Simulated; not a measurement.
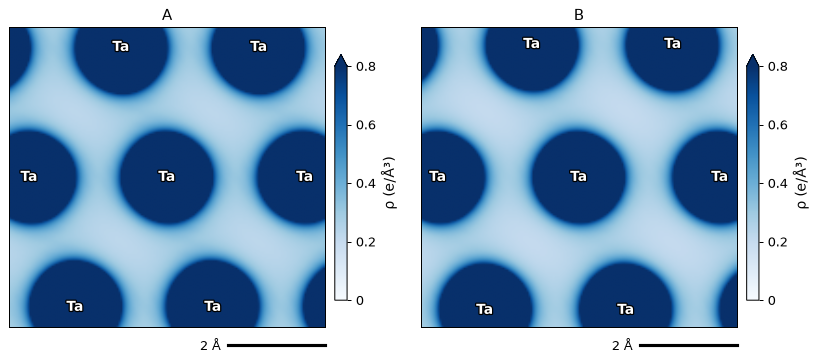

Ta. The valence pseudo-density of two cells that differ in size, on the (001) plane of each (indices in the axes of the calculation cell), at one length scale and on one colour scale: B has 19.1 Å³ an atom and A 17.8.

Method: DFT, PBEsol, PAW with the program's default frozen-core files, scalar-relativistic.

Core electrons are frozen (PAW), and the valence fields are smoothed inside the atomic spheres.

The larger cell:

```cif
data_structure
_symmetry_space_group_name_H-M 'P 1'
_symmetry_Int_Tables_number 1
_cell_length_a 2.9162
_cell_length_b 2.9162
_cell_length_c 2.9162
_cell_angle_alpha 109.471
_cell_angle_beta 109.471
_cell_angle_gamma 109.471
_cell_volume 19.09
loop_
_atom_site_label
_atom_site_type_symbol
_atom_site_fract_x
_atom_site_fract_y
_atom_site_fract_z
_atom_site_occupancy
Ta1 Ta 0.00000 0.00000 0.00000 1
```

The smaller cell: a = 2.851 Å, b = 2.851 Å, c = 2.851 Å, α = 109.47°, β = 109.47°, γ = 109.47°.

> What changes from the larger cell to the smaller?

From the larger cell to the smaller, Ta–Ta goes from 2.92 to 2.85 Å, and the density at its midpoint from 0.29 to 0.31 e/Å³; the pressure goes from −14 to −1.8 GPa.

Of two timed runs behind this, the shorter took 3.5 s of wall time and the longer 5.2 s, on one thread of Arm Neoverse V2 or Intel Xeon Platinum 8488C (Sapphire Rapids). Launch command: `dft run input.yaml --threads 1 --pin off --max-ram 3072MiB --backend cpu --events-out ev --progress --plain --runs-dir out`. The hosts were shared, and the program was a development build.
